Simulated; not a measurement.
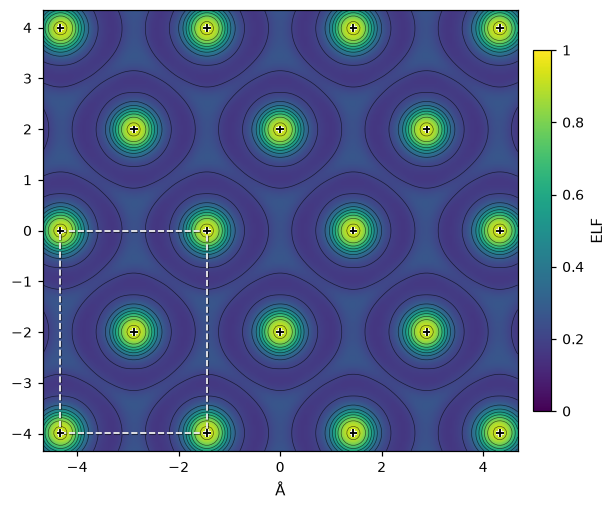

The electron localisation function on a plane through atoms (crosses mark nuclei in the plane).

All numbers below come from DFT PBEsol, scalar-relativistic, plane waves, PAW.

Candidates:
A. Cu, a = 2.89 Å, b = 2.89 Å, c = 2.75 Å, α = 90.00°, β = 90.00°, γ = 90.00°. Space group I4/mmm; a structure from a database of computed crystals, not necessarily the ambient phase; computed without spin polarisation.
B. ZrS2, a = 6.29 Å, b = 3.63 Å, c = 11.81 Å, α = 90.00°, β = 97.65°, γ = 90.00°. Space group C2/m.
C. SrPb, a = 5.03 Å, b = 12.20 Å, c = 4.61 Å, α = 90.00°, β = 90.00°, γ = 90.00°. Space group Cmcm.

### Which candidate gave the map?

Candidate A: Cu on the (101) plane of the conventional cell, which holds Cu. Cu–Cu (2.46 Å): the ELF is about 0.20 at the midpoint; no localised pair shows between them.

Wall time of the runs: PBEsol single point (2 runs), 9.6 to 14 s each on 1 to 2 threads; PBEsol cell relaxation (4 atoms), 5.7 min on one thread. They ran on Arm Neoverse V1. This isn't a like-for-like benchmark. The hosts were shared, so the times are rough. The program was a development build.
